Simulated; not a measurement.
# Run report: Al, single-point calculation (part 1 of 2)

Al (defect cell, 64 atoms in the cell), computed with DFT, PBE, plane waves, PAW, no spin polarisation.

The structure derives from a Materials Project entry. Some settings of this run were made unusual or wrong on purpose.

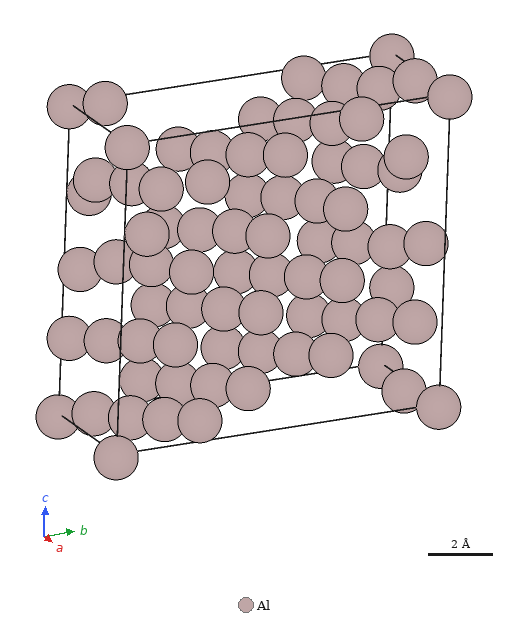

The structure (spheres-only view of the cell of the calculation, seen slightly off an axis).

**Input file**
```yaml
crystal:
  lattice:
    - [-6.0624313445, -8.0832417926, 2.0208104482]
    - [-8.0832417926, 2.0208104482, -6.0624313445]
    - [2.0208104482, -6.0624313445, -8.0832417926]
  atoms:
    - { symbol: Al, position: [0.7272835666, 0.9391170963, 1.0155086719] }
    - { symbol: Al, position: [0.4869058407, 0.8722222578, 0.9701874166] }
    - { symbol: Al, position: [0.2381322401, 0.807917392, 0.9567681875] }
    - { symbol: Al, position: [0.9969939579, 0.7267450705, 0.9624644628] }
    - { symbol: Al, position: [0.7289045696, 0.6847588601, 0.9198968786] }
    - { symbol: Al, position: [0.4743077125, 0.6178466959, 0.90704728] }
    - { symbol: Al, position: [0.2255968876, 0.5546069387, 0.8887287116] }
    - { symbol: Al, position: [0.9688569108, 0.4980942436, 0.879612061] }
    - { symbol: Al, position: [0.7098032504, 0.4297875369, 0.8578891475] }
    - { symbol: Al, position: [0.4637076034, 0.3639248106, 0.8427345084] }
    - { symbol: Al, position: [0.209176829, 0.304287721, 0.8304126335] }
    - { symbol: Al, position: [0.9476507913, 0.262656265, 0.8284296897] }
    - { symbol: Al, position: [0.7146274744, 0.1619650322, 0.7915140099] }
    - { symbol: Al, position: [0.4531677192, 0.117823671, 0.7816516713] }
    - { symbol: Al, position: [0.220421546, 0.0474863535, 0.7741124827] }
    - { symbol: Al, position: [0.9979305667, 1.0705957738, 0.6981967213] }
    - { symbol: Al, position: [0.6491616506, 0.9159858316, 0.7209141075] }
    - { symbol: Al, position: [0.4163551228, 0.8456593097, 0.713363052] }
    - { symbol: Al, position: [0.1549258687, 0.8015357759, 0.7034203446] }
    - { symbol: Al, position: [0.9221471647, 0.7008038546, 0.6665181519] }
    - { symbol: Al, position: [0.6605402151, 0.6592183671, 0.6648744979] }
    - { symbol: Al, position: [0.4058026625, 0.5995061312, 0.6521856011] }
    - { symbol: Al, position: [0.1597888987, 0.5334984045, 0.6371289163] }
    - { symbol: Al, position: [0.9004945347, 0.4654977193, 0.6154402473] }
    - { symbol: Al, position: [0.6439536315, 0.4087908529, 0.6061711133] }
    - { symbol: Al, position: [0.3951918605, 0.3455523088, 0.587948628] }
    - { symbol: Al, position: [0.1405758913, 0.2785612685, 0.575390021] }
    - { symbol: Al, position: [0.8726478191, 0.2367057504, 0.5323790286] }
    - { symbol: Al, position: [0.6313316417, 0.155468784, 0.5382293186] }
    - { symbol: Al, position: [0.3829099287, 0.0910137621, 0.5248042311] }
    - { symbol: Al, position: [0.1423102579, 0.0243036407, 0.4793252866] }
    - { symbol: Al, position: [0.8729667315, 0.964051228, 0.5058849487] }
    - { symbol: Al, position: [0.6162832502, 0.9001271327, 0.4723259311] }
    - { symbol: Al, position: [0.3628693179, 0.8333104147, 0.4630253132] }
    - { symbol: Al, position: [0.1106995246, 0.7725968189, 0.4452450531] }
    - { symbol: Al, position: [0.852788543, 0.7109333727, 0.425284767] }
    - { symbol: Al, position: [0.598902593, 0.6458809989, 0.4141811908] }
    - { symbol: Al, position: [0.346974332, 0.5831147125, 0.3975778997] }
    - { symbol: Al, position: [0.094262629, 0.5191709717, 0.3849407078] }
    - { symbol: Al, position: [0.836780262, 0.4642178652, 0.3595157994] }
    - { symbol: Al, position: [0.5858339452, 0.3942931125, 0.349916496] }
    - { symbol: Al, position: [0.3324555752, 0.3304939405, 0.3358291048] }
    - { symbol: Al, position: [0.0809345574, 0.2674213288, 0.3169832385] }
    - { symbol: Al, position: [0.8223730875, 0.2038470408, 0.2964101462] }
    - { symbol: Al, position: [0.5704129562, 0.1400622982, 0.2864503841] }
    - { symbol: Al, position: [0.3229828818, 0.0801218475, 0.2643151809] }
    - { symbol: Al, position: [0.0593648813, 0.0132871389, 0.2481570281] }
    - { symbol: Al, position: [0.8101696807, 0.9501979211, 0.2467447605] }
    - { symbol: Al, position: [0.5465697377, 0.8832914732, 0.2306993738] }
    - { symbol: Al, position: [0.2990626021, 0.8233480271, 0.2085314223] }
    - { symbol: Al, position: [0.0470770591, 0.7596353049, 0.1985275434] }
    - { symbol: Al, position: [0.7886559255, 0.6961129549, 0.1778436115] }
    - { symbol: Al, position: [0.5368741754, 0.6328578894, 0.1592994039] }
    - { symbol: Al, position: [0.283534214, 0.5691265135, 0.1450715512] }
    - { symbol: Al, position: [0.0326564498, 0.4991880886, 0.1355955639] }
    - { symbol: Al, position: [0.775079095, 0.4441693589, 0.1101589253] }
    - { symbol: Al, position: [0.5223902866, 0.3802073059, 0.0973778581] }
    - { symbol: Al, position: [0.2705532834, 0.317537577, 0.0809469572] }
    - { symbol: Al, position: [0.0167229927, 0.2524615096, 0.0697121603] }
    - { symbol: Al, position: [0.7589536087, 0.1907186088, 0.0496257565] }
    - { symbol: Al, position: [0.5067046675, 0.130096773, 0.0319322171] }
    - { symbol: Al, position: [0.2533162833, 0.0632172397, 0.0225902169] }
    - { symbol: Al, position: [-0.0035725839, -0.0007692904, -0.0110740521] }
    - { symbol: Al, position: [0.8717941186, 0.8930027587, 0.7966030558] }
basis:
  ecutwfc: 420
  xc_grid: 2
kpoints:
  mp_grid: { grid: [3, 3, 3], shift: [0.0, 0.0, 0.0] }
hamiltonian:
  xc: pbe
scf:
  occupations: { method: fixed }
  max_iter: 100
output:
  forces: true
  eigenvalues: true
```

Command:
```bash
dft run input.yaml --threads 8 --pin off --max-ram 20480MiB --backend cpu --events-out ev --progress --plain --runs-dir out
```

**The program's output**
```
Engine: dft, x86_64-unknown-linux-gnu
Pseudopotentials: kind: paw
Pseudopotential: Al, paw, valence charge 3, recommended cutoff 420 eV (normal), Al.paw
Functional definition: PBE
  parameter kappa = 0.804
  parameter beta = 0.06672455060314922
  exchange = pbe_x(kappa = kappa, mu = beta*pi^2/3)
  correlation = pbe_c(beta = beta)
Crystal: 64 atoms, lattice volume = 1039.794 Å³
Basis set: ecut = 420 eV, 20297 PW (Γ), exchange–correlation on 144×144×144 points (8 copies of the dense FFT grid, shifted against one another)
Bands: 160, of which v1, the nominal top of the filled ones, is band 96 counted from 1 (95 counted from 0)
Symmetry: 1 space group operations
Space group: P1 (ITA 1), of the structure as read, at distance tolerance 1.0e-4 Å
k-points: 14 of 27 (time reversal used)
Non-local potential: Al, projectors of the file, l = 0: 2, l = 1: 2, l = 2: 1
PAW form: soft (Blöchl's): semilocal exchange-correlation on the pseudo side does not see the compensation charge
PAW one-centre angular grid: Al, 110 points (default); XC on 64 Gauss nodes
Initial density: superposition of atomic densities (neutral atoms: chi_scale 0, normalization atom), corrected by the library's trained network
Initial wavefunctions: pseudopotential atomic-orbital guess
Functional: x = pbe(κ = 0.804, μ = 0.2195149727645171), c = pbe(β = 0.06672455060314922)
SCF iter   1: F=—  HF=-34397.112509 eV  |F-HF|=—  |Δ(HF+E_count)|=         —  Δρ=1.06e-3  dr2=2.54e-2  ethr=1.77e-3  ⟨swp⟩=4.8  Hψ=8462  notcnv=0  defer=842
preconditioner: auto → Resta (q_TF=auto, 2.059 Å⁻¹)  ε∞=6.7  [insulator: Δε(μ)=0.008 eV  Ē_g=6.658 eV  n_scr=154 (ndim 8)  ℏωp=16.0 eV  f_vac=0.000  ε∞_Penn≈6.7]
SCF iter   2: F=—  HF=-34397.114393 eV  |F-HF|=—  |Δ(HF+E_count)|=   1.88e-3  Δρ=5.91e-4  dr2=4.24e-3  ethr=1.32e-5  ⟨swp⟩=2.5  Hψ=3580  notcnv=0  defer=858
SCF iter   3: F=—  HF=-34397.114450 eV  |F-HF|=—  |Δ(HF+E_count)|=   5.64e-5  Δρ=2.78e-4  dr2=1.16e-3  ethr=2.21e-6  ⟨swp⟩=2.1  Hψ=1864  notcnv=0  defer=822
SCF iter   4: F=—  HF=-34397.114415 eV  |F-HF|=—  |Δ(HF+E_count)|=   3.48e-5  Δρ=3.70e-5  dr2=5.91e-5  ethr=6.05e-7  ⟨swp⟩=2.2  Hψ=2200  notcnv=0  defer=803
SCF iter   5: F=—  HF=-34397.114399 eV  |F-HF|=—  |Δ(HF+E_count)|=   1.62e-5  Δρ=9.79e-6  dr2=3.47e-6  ethr=3.08e-8  ⟨swp⟩=2.0  Hψ=2283  notcnv=0  defer=801
SCF iter   6: F=—  HF=-34397.114399 eV  |F-HF|=—  |Δ(HF+E_count)|=   4.59e-8  Δρ=3.70e-6  dr2=1.75e-6  ethr=1.81e-9  ⟨swp⟩=2.0  Hψ=2281  notcnv=0  defer=801
SCF iter   7: F=-34397.114398 eV  HF=-34397.114398 eV  |F-HF|=2.23e-8  |Δ(HF+E_count)|=   1.39e-7  Δρ=1.08e-6  dr2=3.14e-8  ethr=5.21e-11  ⟨swp⟩=16.1  Hψ=15171  notcnv=0
SCF 1 converged in 7 iterations: F = -34397.114398 eV  dr2 = 3.14e-8
  greatest PAW one-centre occupation: 0.477 electrons in one spin orbital (limit 2), on the Al atom at site 15 (counted from 0), in its partial waves of l = 0
```

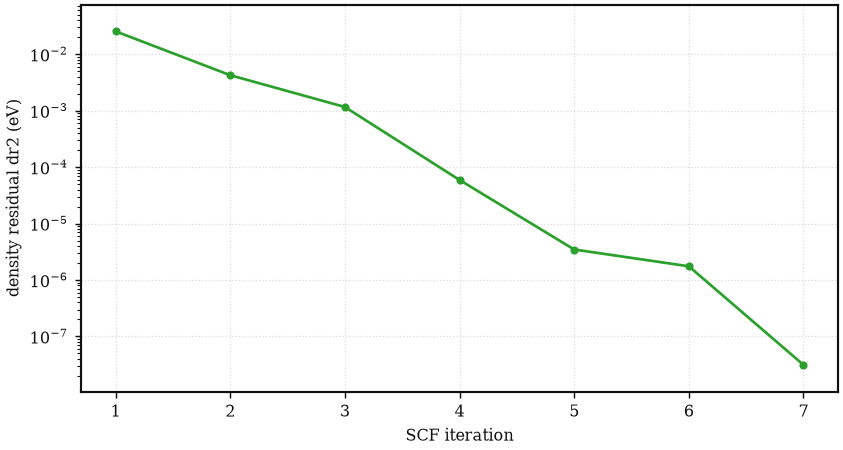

Convergence of the self-consistent field: density residual dr2 against the SCF iteration. The residual falls at every step.

```
SCF converged after 7 iterations
Free energy (F): -34397.114398 eV
Harris-Foulkes:  -34397.114398 eV  (|F-HF|=2.23e-8)
Internal energy: -34397.114398 eV  (E = F + TS)
E sigma→0 (E₀):  -34397.114398 eV
Fermi energy:    9.093373 eV
--- Per-component energies (eV) ---
  E_band       = 696.860460
  E_kinetic    = 1477.037252
  E_local      = 632.880124  (includes V_loc(G=0)·N_el)
  E_nonlocal   = 667.768182
  E_hartree    = 9.986669
  E_xc         = -2550.738645
  E_vxc        = -1863.291880  (∫ρ·V_xc dr)
  E_paw        = -29913.292186  (= ΣΔE_a)
  E_vpaw       = -237.506410  (= ΣTr[D̂ρ^β])
  E_aug_tail   = -0.000139  (compensation charges beyond the density's cutoff)
  E_ewald      = -4720.755655
  E_smearing   = -0.000000  (= −TS)
  E_closure    = 0.000000  (closes the sum)
  Σ components = -34397.114398   (vs F -34397.114398, Δ=0.00e0)
--- Forces (eV/Å), atoms counted from 1 ---
  atom   1  Al    -0.01292686    -0.02363052     0.00282175
  atom   2  Al     0.01185037     0.00388956     0.00237063
  atom   3  Al    -0.00189888     0.01043007    -0.00656148
  atom   4  Al    -0.00233253    -0.01230784     0.01993862
  atom   5  Al    -0.01300746    -0.00005787    -0.01474874
  atom   6  Al    -0.00182864    -0.01740549     0.00785305
  atom   7  Al    -0.00878973     0.01347455    -0.00938782
  atom   8  Al    -0.00241782    -0.01293196     0.01166071
  atom   9  Al    -0.00594808    -0.01136161     0.00192653
  atom  10  Al    -0.00153452    -0.00076235    -0.00469783
  atom  11  Al    -0.01221243     0.00893106     0.00499488
  atom  12  Al    -0.00635596     0.01448369    -0.00943170
  atom  13  Al     0.00010858     0.00467052    -0.00683153
  atom  14  Al    -0.00641625    -0.00371216     0.00092334
  atom  15  Al     0.00243529     0.00383150    -0.00376680
  atom  16  Al    -0.00300521    -0.00615123    -0.00049136
  atom  17  Al    -0.00308288    -0.00566544     0.00523615
  atom  18  Al     0.00949011    -0.00054374     0.00171221
  atom  19  Al    -0.00300478    -0.00556329     0.00942515
  atom  20  Al     0.00664446    -0.01121882     0.00554915
  atom  21  Al     0.01887829     0.00114353     0.00158701
  atom  22  Al    -0.00313592    -0.00312124     0.00260561
  atom  23  Al     0.00690726     0.01311882    -0.00362109
  atom  24  Al     0.00612717     0.00635303    -0.00793695
  atom  25  Al     0.00805312    -0.01428847     0.00505088
  atom  26  Al     0.00332603     0.01729538    -0.00675613
  atom  27  Al     0.00329928     0.00345772     0.01984027
  atom  28  Al     0.00930291     0.01407604    -0.02088625
  atom  29  Al    -0.00512339    -0.01477952     0.00707011
  atom  30  Al    -0.00761959     0.00656578    -0.00922726
  atom  31  Al     0.01661030     0.02484150    -0.00441551
  atom  32  Al    -0.01780798    -0.01061992    -0.00938821
  atom  33  Al    -0.00749962     0.00728722    -0.00450904
  atom  34  Al     0.01303200     0.00080854    -0.00502582
  atom  35  Al    -0.00383226    -0.01531657    -0.00694026
  atom  36  Al     0.00581354    -0.01093260     0.01209979
  atom  37  Al    -0.01453995     0.00158473    -0.00429852
  atom  38  Al     0.00728189     0.00938066    -0.01369907
  atom  39  Al     0.00055147    -0.01681764    -0.00895618
  atom  40  Al    -0.00195668     0.00193895     0.00839129
  atom  41  Al     0.00269953    -0.01413624     0.00239438
  atom  42  Al     0.01274050    -0.00292537    -0.00709486
  atom  43  Al     0.00754099    -0.01593562     0.00140638
  atom  44  Al     0.00288719    -0.01707384    -0.01013744
  atom  45  Al    -0.00860859     0.00793393    -0.00468545
  atom  46  Al     0.00203508     0.00338230     0.00725596
  atom  47  Al    -0.00782535    -0.00526268    -0.02419342
  atom  48  Al     0.00934655     0.00640191     0.02487775
  atom  49  Al    -0.00290918    -0.00217092    -0.00164482
  atom  50  Al     0.00512181    -0.00812588     0.00569831
  atom  51  Al    -0.00161478     0.01534867     0.01152084
  atom  52  Al     0.00287647     0.01136903    -0.00654598
  atom  53  Al    -0.01483017    -0.00003844     0.00851753
  atom  54  Al    -0.00314227     0.01238977    -0.00142592
  atom  55  Al    -0.00265968     0.00610118    -0.00577749
  atom  56  Al    -0.00346984     0.01498981     0.00991196
  atom  57  Al    -0.01130075    -0.01236654     0.01211964
  atom  58  Al     0.01254827    -0.00217896     0.00745189
  atom  59  Al    -0.00677448     0.01207486    -0.01107827
  atom  60  Al     0.00303926     0.01757527     0.00074299
```

Cost: the run behind this (64 atoms in its input) took 2.5 min of wall time on 8 threads of AMD EPYC 7571, with a peak memory of 6.3 GiB. The host was shared, and the program was a development build.
